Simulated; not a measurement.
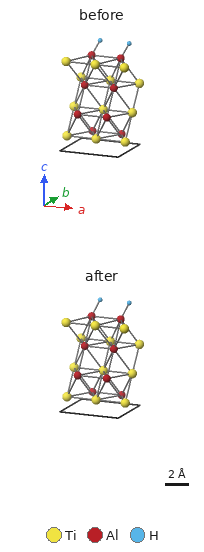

The structure of a slab of composition Ti₄Al₄H (cut from the P4/mmm phase) before (top) and after (bottom) a constrained relaxation, at one scale.

The picture is a ball-and-stick view of the 2 × 1 repeat of the cell, outlined in the plane, without the vacuum, seen slightly off an axis.

Case: H over the place (1/6, 1/6) of the surface cell, its height relaxed. The slab is the (1 0 1) face of TiAl with H on it. 8 atoms are held fixed.

Computed with DFT PBEsol, scalar-relativistic, plane waves, PAW. Settings: plane-wave cutoff 420 eV; k-point mesh 10 × 6 × 1; occupations gaussian; smearing width 0.1 eV; no spin polarisation; dipole correction; atoms relaxed in a fixed cell; force threshold 0.02 eV/Å; at most 25 steps.

> Describe what moved and what it gained.

The H atom moves most: 0.14 Å along the normal (+c). Al and Ti stay in place. The cell doesn't change. Near-neighbour distances that change, for instance: Al–H 1.525 → 1.641 Å, H–Ti 2.314 → 2.400 Å. Bond angles that change, for instance: Ti–H–Al 93.0° → 87.0°. Over 2 accepted moves (3 points after the start) the energy falls by 84.3 meV per cell of the calculation. Largest force component left free by the constraints: 1.2 eV/Å at the start, 0.0076 eV/Å at the end. 1 step only repeated the SCF at the same geometry.

Limits of the set-up: the periodic images lie only 2.8 Å apart, so the values are limited by the cell's size.

The PBEsol relaxation behind this (9 atoms in its input) took 96 s (wall time) on one thread of Intel Xeon 6975P-C (Granite Rapids), with a peak memory of 0.74 GiB. Command: `dft run input.yaml --threads 1 --pin off --max-ram 2560MiB --backend cpu --events-out ev --progress --plain --runs-dir out`. The host was shared, and the program was a development build.
